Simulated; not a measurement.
**Run report: GaPt23Te36, geometry relaxation (part 2 of 4)**

The same run, continued: GaPt23Te36 (defect cell, 60 atoms in the cell); DFT PBE, scalar-relativistic, plane waves, PAW, spin-polarised; cutoff 420 eV, 2×1×1 k-mesh, Gaussian smearing of 0.05 eV, collinear spins. The structure derives from an entry of the Crystallography Open Database.

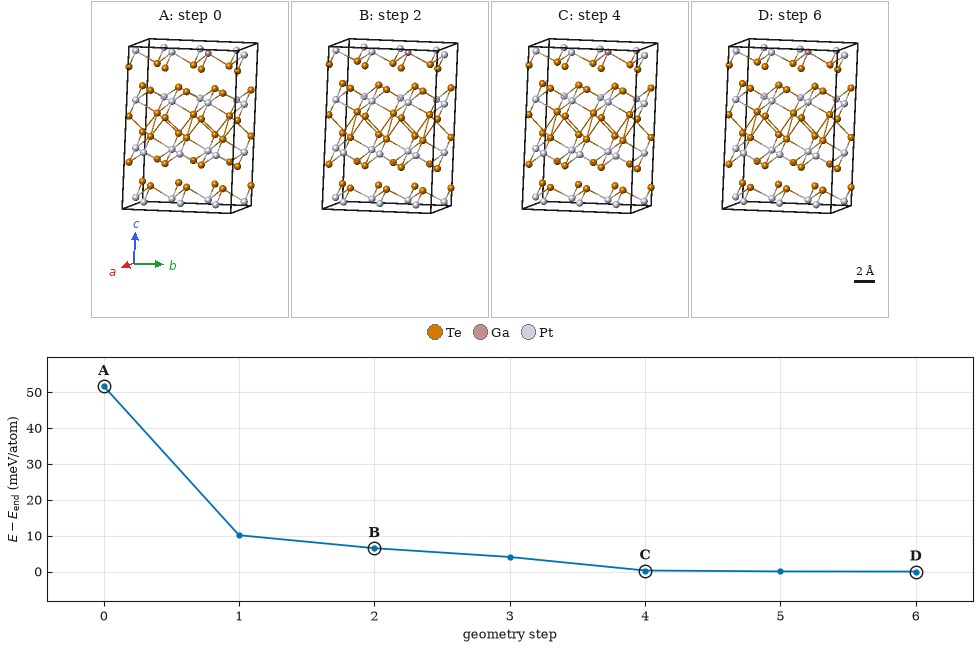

Frames of the relaxation (ball-and-stick view of the cell of the calculation, seen slightly off an axis) above the curves, on which the letters mark them (the first geometry is step 0 here and step 1 in the log).

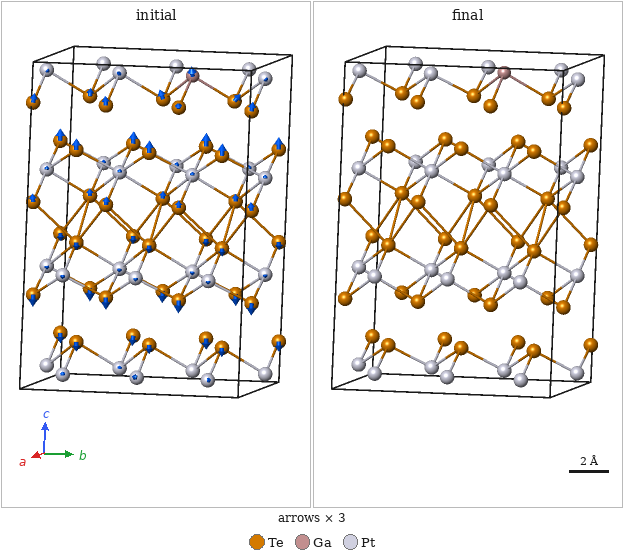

Before (left) and after (right) the relaxation, at one scale (ball-and-stick view of the cell of the calculation, seen slightly off an axis). The blue arrows give the displacements, magnified 3 times. Te31 moves most: 0.24 Å. Largest moves by element: Te 0.24 Å, Ga 0.19 Å, Pt 0.09 Å. The lattice vectors keep their values. Distances before and after: Te19–Ga37 3.696 → 3.363 Å, Te3–Te12 3.194 → 3.407 Å, Te2–Te11 3.194 → 3.396 Å, Te1–Te10 3.194 → 3.387 Å. Among the angles that change: Pt44–Te19–Pt46 93.0° → 100.6°, Ga37–Te19–Pt43 98.5° → 105.3°, Te21–Pt46–Te22 93.5° → 100.0°. Over 6 geometry steps the energy falls by 51.7 meV per atom. The largest force component goes from 1.4 to 0.034 eV/Å. (Atoms are counted from 1 in the order of the input.)

```
SCF converged after 8 iterations
Magnetization: 0.0000 μB (501.5000 up, 501.5000 down)
Absolute magnetization: 0.0000 μB (∫|ρ↑−ρ↓|, with the PAW one-centre terms)
Spin contamination: 0.0000 ħ² per cell (⟨S²⟩ above its minimum at these occupations)
Per-site moments (μB) at R_I (Å): [(5.702779784598474e-7, 1.103708659430565), (2.2292241083251604e-7, 1.1053359892410441), (7.655313317859771e-8, 1.1035428833437375), (2.373413951247677e-7, 1.1051692122312933), (6.683028161682498e-8, 1.1034173828459422), (2.482148520736613e-7, 1.1049781960127225), (2.590103163794578e-7, 1.1055401052372207), (1.7032870968438694e-7, 1.1071297491009156), (1.3748892089751325e-7, 1.1037217385726688), (1.7029220061836535e-7, 1.1071141431808347), (1.2363446625927232e-7, 1.103598011131847), (-1.050153115383669e-8, 1.1045316856782799), (1.0505305250392526e-6, 1.084368773836448), (1.7590255923300087e-7, 1.0762061249072483), (5.18556844099854e-7, 1.0778909541718629), (1.5326044059850834e-7, 1.0764812385385296), (4.877329132017714e-7, 1.0777040548240822), (3.424380831860168e-7, 1.07717033112964), (1.7746874917293832e-7, 1.0845718533792816), (5.506205736807764e-7, 1.0802306841493343), (2.8044713763739345e-7, 1.0708674885342493), (5.008523358768663e-7, 1.080237124577839), (2.7438698840824647e-7, 1.0705742011135597), (6.703860978768435e-7, 1.081663391774219), (1.2137807560489116e-7, 1.1127638402900009), (1.2247586607000837e-7, 1.108754697402872), (1.113629584246117e-7, 1.111453587354275), (1.1942539172063024e-7, 1.1088011845085215), (1.2267365705636425e-7, 1.1117042533596964), (2.5799537120453315e-7, 1.1130110413418608), (1.038849702603223e-7, 1.1104716520650457), (8.81366823490123e-8, 1.111122571179167), (1.1536922810196895e-7, 1.1135269521654554), (7.888360161830058e-8, 1.1111569594566757), (1.1615938032720776e-7, 1.1135081242215006), (1.356784550404862e-7, 1.111540611731852), (2.3335663147730481e-7, 1.0846367659600273), (4.413175683209926e-7, 1.0762061249072483), (4.1596897906900384e-7, 1.0773814744080539), (4.727222431255423e-7, 1.0764812385385296), (3.966594090559803e-7, 1.07717033112964), (4.81493880858317e-7, 1.078666869997516), (5.111556959873063e-7, 1.0826467864906328), (7.577161394808891e-7, 1.0822334652712637), (3.2143476919471893e-7, 1.0708674885342493), (7.146341664545625e-7, 1.082082848535567), (3.53124766504163e-7, 1.0705742011135597), (5.194453311422189e-7, 1.0720116315041521), (3.1931999256894044e-7, 1.1051692122312933), (2.9008114757173165e-8, 1.1034173828459422), (2.2728379724875679e-7, 1.1049781960127225), (2.6338220317049658e-8, 1.1035428833437375), (2.3388814083445508e-7, 1.1051124776268861), (7.327568721004244e-8, 1.1084107131068999), (3.1712045873345884e-8, 1.1071141431808347), (1.3931484032159287e-7, 1.1055740976607453), (1.1149901433558491e-7, 1.1045316856782799), (1.4358918658406102e-7, 1.1055401052372207), (1.0577286759713099e-7, 1.1045469615529644), (3.039376911581116e-7, 1.103598011131847)]
Free energy (F): -543111.572238 eV
Harris-Foulkes:  -543111.572238 eV  (|F-HF|=5.59e-8)
Internal energy: -543111.500414 eV  (E = F + TS)
E sigma→0 (E₀):  -543111.536326 eV
Entropy (-TS):   -0.071823 eV (-1.197 meV/atom)
Fermi energy:    14.039731 eV
--- Per-component energies (eV) ---
  E_band       = -13569.368413
  E_kinetic    = 21347.784611
  E_local      = -95102.726707  (includes V_loc(G=0)·N_el)
  E_nonlocal   = -6160.638547
  E_hartree    = 48958.116607
  E_xc         = -10597.414890
  E_vxc        = -10817.603596  (∫ρ·V_xc dr)
  E_paw        = -387290.137120  (= ΣΔE_a)
  E_vpaw       = -20752.408442  (= ΣTr[D̂ρ^β])
  E_aug_tail   = -0.001791  (compensation charges beyond the density's cutoff)
  E_ewald      = -114266.482578
  E_smearing   = -0.071823  (= −TS)
  E_closure    = 0.000000  (closes the sum)
  Σ components = -543111.572238   (vs F -543111.572238, Δ=0.00e0)
--- Forces (eV/Å), atoms counted from 1 ---
  atom   1  Te    -0.00138166    -0.00614793     0.00048478
  atom   2  Te    -0.00137056    -0.00311633     0.00346959
  atom   3  Te    -0.00006974    -0.00392731    -0.00047794
  atom   4  Te    -0.00000731    -0.00289639     0.00331966
  atom   5  Te    -0.00041424    -0.00527765     0.00026016
  atom   6  Te     0.00038160     0.01081013    -0.00128249
  atom   7  Te    -0.00005528    -0.00460257    -0.00618262
  atom   8  Te    -0.00456431     0.00073632    -0.00209403
  atom   9  Te     0.00540140     0.00425272    -0.00617948
  atom  10  Te     0.00599406     0.00117249    -0.00296580
  atom  11  Te    -0.00601270     0.00486383    -0.00524535
  atom  12  Te     0.00019376     0.00300452     0.00215056
  atom  13  Te     0.00185343    -0.00759598     0.00100155
  atom  14  Te    -0.00788847     0.00962561     0.00466259
  atom  15  Te     0.00337869    -0.00761774    -0.01101233
  atom  16  Te     0.00684284     0.01005738     0.00124645
  atom  17  Te    -0.00200057    -0.00963621    -0.01225840
  atom  18  Te    -0.00012688     0.00000418     0.00657835
  atom  19  Te     0.00024674    -0.00479357     0.00321956
  atom  20  Te    -0.00003863     0.00037496     0.00047375
  atom  21  Te    -0.00395950    -0.00945623    -0.00401543
  atom  22  Te    -0.00162712     0.00043327    -0.00045778
  atom  23  Te     0.00100658    -0.00766145    -0.00587006
  atom  24  Te    -0.00195595    -0.00199497     0.00897200
  atom  25  Te     0.00009501     0.00580378     0.00418892
  atom  26  Te     0.00244266     0.00167209    -0.00191047
  atom  27  Te     0.00190170    -0.00178824    -0.00333373
  atom  28  Te    -0.00304070     0.00160085    -0.00187493
  atom  29  Te    -0.00171768    -0.00165963    -0.00365327
  atom  30  Te    -0.00009618     0.00002527    -0.00211987
  atom  31  Te     0.00155459     0.00481454    -0.00882910
  atom  32  Te     0.01149331     0.00808208    -0.00152126
  atom  33  Te    -0.00484566    -0.00363633     0.00026745
  atom  34  Te    -0.01026855     0.00678067    -0.00261620
  atom  35  Te     0.00535265    -0.00373441    -0.00028338
  atom  36  Te    -0.00071016    -0.00462146     0.00346473
  atom  37  Ga    -0.00546070    -0.00720275    -0.03366051
  atom  38  Pt    -0.00212895    -0.00287746     0.01384286
  atom  39  Pt    -0.00109788     0.00318607    -0.00664610
  atom  40  Pt    -0.00547609    -0.00585904     0.01406011
  atom  41  Pt     0.00528558     0.00627535    -0.00971408
  atom  42  Pt     0.00329489     0.01485149     0.00727662
  atom  43  Pt     0.00190788    -0.00759839     0.02131677
  atom  44  Pt    -0.00130329     0.00724879     0.01239962
  atom  45  Pt     0.00089088     0.00262924    -0.00250999
  atom  46  Pt     0.00889975     0.00358234     0.00933566
  atom  47  Pt     0.00078220     0.00519985    -0.00094803
  atom  48  Pt     0.00003987    -0.00005770    -0.00315194
  atom  49  Pt    -0.00023684     0.00072043     0.00618078
  atom  50  Pt     0.00194639     0.00068543    -0.00390909
  atom  51  Pt    -0.00439269    -0.00317887     0.00122059
  atom  52  Pt    -0.00200350     0.00192290    -0.00423626
  atom  53  Pt     0.00399703    -0.00179538     0.00016348
  atom  54  Pt    -0.00012094    -0.00269457    -0.00096149
  atom  55  Pt     0.00088471    -0.00943716     0.00544298
  atom  56  Pt     0.00103023     0.00607571     0.00387068
  atom  57  Pt     0.00098233     0.00370678     0.00399946
  atom  58  Pt    -0.00241934     0.00578612     0.00436562
  atom  59  Pt    -0.00181857     0.00269799     0.00372282
  atom  60  Pt     0.00052854    -0.00780725    -0.00100045
  max |Σ_I F_I| component: 3.63e-5 eV/Å
--- Relaxed structure (7 steps of the walk, 7 accepted, 0 SCFs on fresh bases) ---
  F+E_penalty+E_count = -543111.57223759 eV   max|allowed force component| = 3.366e-2 eV/Å
  atoms:
    - { symbol: Te, position: [0.8574029529066894, 0.6666134121131043, 0.5724594344241449] }
    - { symbol: Te, position: [0.3569586810988093, 0.8330221871162609, 0.5728937983321784] }
    - { symbol: Te, position: [0.8576527945525447, 0.33449733826442574, 0.5738368139877085] }
    - { symbol: Te, position: [0.35696713650255163, 0.5002687992199436, 0.5729350895028171] }
    - { symbol: Te, position: [0.8576013469878414, -0.0012528764070826911, 0.5738097507203155] }
    - { symbol: Te, position: [0.3583954815376784, 0.16668272538334636, 0.5724705139357437] }
    - { symbol: Te, position: [0.14191509099956243, 0.6666457806247248, 0.4273720517664366] }
    - { symbol: Te, position: [0.6425120320400377, 0.8337067039760793, 0.42665589441667895] }
    - { symbol: Te, position: [0.14142491805129237, 0.3327529585415565, 0.4267822184587909] }
    - { symbol: Te, position: [0.642520345746636, 0.49958531493661135, 0.42663101011064786] }
    - { symbol: Te, position: [0.14143292872106045, 0.0005868017369616728, 0.4267764889704381] }
    - { symbol: Te, position: [0.6415328071447551, 0.16664811331626136, 0.42704686322212587] }
    - { symbol: Te, position: [0.9669533431878972, 0.6668577583900225, 0.8811994930499718] }
    - { symbol: Te, position: [0.45891312147222485, 0.8375241229341251, 0.8837611392543148] }
    - { symbol: Te, position: [0.9588316063362892, 0.331716579100771, 0.88378577548706] }
    - { symbol: Te, position: [0.458310749871087, 0.4956204616219316, 0.8835890991864659] }
    - { symbol: Te, position: [0.9590841534579847, 0.001924583531991858, 0.8837225143543028] }
    - { symbol: Te, position: [0.4558104404057024, 0.16676686040439773, 0.8823655576192012] }
    - { symbol: Te, position: [0.036688919999491004, 0.6667857820383044, 0.11441261508903618] }
    - { symbol: Te, position: [0.5404850645531677, 0.833293620672012, 0.11657502339604278] }
    - { symbol: Te, position: [0.04178048709831219, 0.3323209585498957, 0.1154953192973979] }
    - { symbol: Te, position: [0.5401660171408841, 0.500257176278892, 0.1166198935337335] }
    - { symbol: Te, position: [0.04205709389263789, 0.0009566171502760968, 0.11533641257819596] }
    - { symbol: Te, position: [0.5397512240201361, 0.16676864129451058, 0.11614045771648263] }
    - { symbol: Te, position: [0.7580539307077587, 0.6666662167027082, 0.26359813438008517] }
    - { symbol: Te, position: [0.2570318288377127, 0.8339693493606951, 0.2647405303645261] }
    - { symbol: Te, position: [0.7564438727251703, 0.3334791631000093, 0.2643537183896242] }
    - { symbol: Te, position: [0.2570288685721794, 0.49932294590648507, 0.26472729171668585] }
    - { symbol: Te, position: [0.7564247383840645, -0.00022890810236258005, 0.2643497737969558] }
    - { symbol: Te, position: [0.25566877018684353, 0.16662536864594535, 0.2634008367343675] }
    - { symbol: Te, position: [0.2417265828393959, 0.6666936186197762, 0.7371356217158543] }
    - { symbol: Te, position: [0.7413897399460012, 0.8333030332335715, 0.7357939794488619] }
    - { symbol: Te, position: [0.2427087593974465, 0.33383508083347097, 0.7358231357457752] }
    - { symbol: Te, position: [0.7413570404591685, 0.4999610408321333, 0.7357941691907662] }
    - { symbol: Te, position: [0.24277385254259828, -0.0005679737574942277, 0.7358201471530548] }
    - { symbol: Te, position: [0.7430528843216119, 0.16658710154413628, 0.7349685975996383] }
    - { symbol: Ga, position: [0.6588815851162897, 0.666321632257168, 0.9688633196356364] }
    - { symbol: Pt, position: [0.15234932043397498, 0.8339773510714606, 0.9569129890738997] }
    - { symbol: Pt, position: [0.6507151799373673, 0.3301640735717401, 0.9564296550425828] }
    - { symbol: Pt, position: [0.1520456687800598, 0.4995406561582014, 0.9569793404594389] }
    - { symbol: Pt, position: [0.6509097957768903, 0.003381417361362319, 0.9562867287907594] }
    - { symbol: Pt, position: [0.15229864754509298, 0.1668046304114117, 0.9579487398755554] }
    - { symbol: Pt, position: [0.34939472505900404, 0.6667817240171646, 0.04296283797123832] }
    - { symbol: Pt, position: [0.8469802886458259, 0.8354191767960001, 0.04192155641091243] }
    - { symbol: Pt, position: [0.34865950908572607, 0.33397700815747616, 0.043796524597649836] }
    - { symbol: Pt, position: [0.8468767098649329, 0.4980623808781939, 0.042131268294478205] }
    - { symbol: Pt, position: [0.3489749751296691, -0.000445242287537787, 0.04373050041864272] }
    - { symbol: Pt, position: [0.8512101546438388, 0.1666753902150737, 0.044296485931545324] }
    - { symbol: Pt, position: [0.5492236067159356, 0.6666420122190508, 0.6535809389893893] }
    - { symbol: Pt, position: [0.048967376824420344, 0.8321245494363649, 0.6539532369625709] }
    - { symbol: Pt, position: [0.5486996695920319, 0.3333300417306178, 0.6534848483540684] }
    - { symbol: Pt, position: [0.048993214284529685, 0.5011672124824968, 0.6539744151177705] }
    - { symbol: Pt, position: [0.5486800632543788, -4.797746079292242e-5, 0.6534375486699662] }
    - { symbol: Pt, position: [0.05046718014851312, 0.16662160681575122, 0.6535235651950083] }
    - { symbol: Pt, position: [0.45032525263232354, 0.6666524179179973, 0.3461581773097662] }
    - { symbol: Pt, position: [0.9504786709211543, 0.8331449428450047, 0.34642977367807537] }
    - { symbol: Pt, position: [0.44913218746563516, 0.33274839804237105, 0.3463398766145504] }
    - { symbol: Pt, position: [0.9504810389798262, 0.5001627759791467, 0.3464207786298758] }
    - { symbol: Pt, position: [0.4491447101466739, 0.0005311620235100531, 0.3463496221145131] }
    - { symbol: Pt, position: [0.9498786967706799, 0.166654268752368, 0.3459993725156766] }
--- Löwdin populations: 60 sites ---
  site symbol       q [e]    m [muB]
     0     Te     15.9595     0.0000
     1     Te     15.9910     0.0000
     2     Te     15.9713     0.0000
     3     Te     15.9903     0.0000
     4     Te     15.9713     0.0000
     5     Te     15.9727     0.0000
     6     Te     15.9674     0.0000
     7     Te     15.9704     0.0000
     8     Te     15.9722     0.0000
     9     Te     15.9702     0.0000
    10     Te     15.9721     0.0000
    11     Te     15.9852    -0.0000
    12     Te     15.8536     0.0000
    13     Te     15.8373     0.0000
    14     Te     15.9325     0.0000
    15     Te     15.8369     0.0000
    16     Te     15.9318     0.0000
    17     Te     15.9019     0.0000
    18     Te     15.8852     0.0000
    19     Te     15.8922     0.0000
    20     Te     15.8755     0.0000
    21     Te     15.8912     0.0000
    22     Te     15.8736     0.0000
    23     Te     15.9355     0.0000
    24     Te     15.9580     0.0000
    25     Te     15.9634     0.0000
    26     Te     15.9627     0.0000
    27     Te     15.9635     0.0000
    28     Te     15.9628     0.0000
    29     Te     15.9527     0.0000
    30     Te     15.9532     0.0000
    31     Te     15.9608     0.0000
    32     Te     15.9435     0.0000
    33     Te     15.9608     0.0000
    34     Te     15.9442     0.0000
    35     Te     15.9473     0.0000
    36     Ga     13.4902     0.0000
    37     Pt     17.9006     0.0000
    38     Pt     17.9034     0.0000
    39     Pt     17.9004     0.0000
    40     Pt     17.9038     0.0000
    41     Pt     17.8916     0.0000
    42     Pt     17.8481     0.0000
    43     Pt     17.8606     0.0000
    44     Pt     17.9039     0.0000
    45     Pt     17.8603     0.0000
    46     Pt     17.9036     0.0000
    47     Pt     17.9091     0.0000
    48     Pt     17.7970     0.0000
    49     Pt     17.7886     0.0000
    50     Pt     17.7907     0.0000
    51     Pt     17.7887     0.0000
    52     Pt     17.7907     0.0000
    53     Pt     17.8033     0.0000
    54     Pt     17.7940     0.0000
    55     Pt     17.7907     0.0000
    56     Pt     17.7860     0.0000
    57     Pt     17.7907     0.0000
    58     Pt     17.7860     0.0000
    59     Pt     17.7903     0.0000
  spilling = 0.005398 (of n_electrons = 1003.000000)
settings of this run that can trade accuracy for cost: output.eigenvalues: false. Do not mix this run's numbers with those of runs without the same settings; the input reference describes each key
```

The run behind this (60 atoms in its input) needed 12 min (wall time) on 8 threads of AMD EPYC 7R43 (Zen 3), with a peak memory of 11 GiB. Launch command: `dft run input.yaml --threads 8 --pin off --max-ram 16384MiB --backend cpu --events-out ev --progress --plain --runs-dir out`. The host was shared, so the time is rough. The program was a development build.
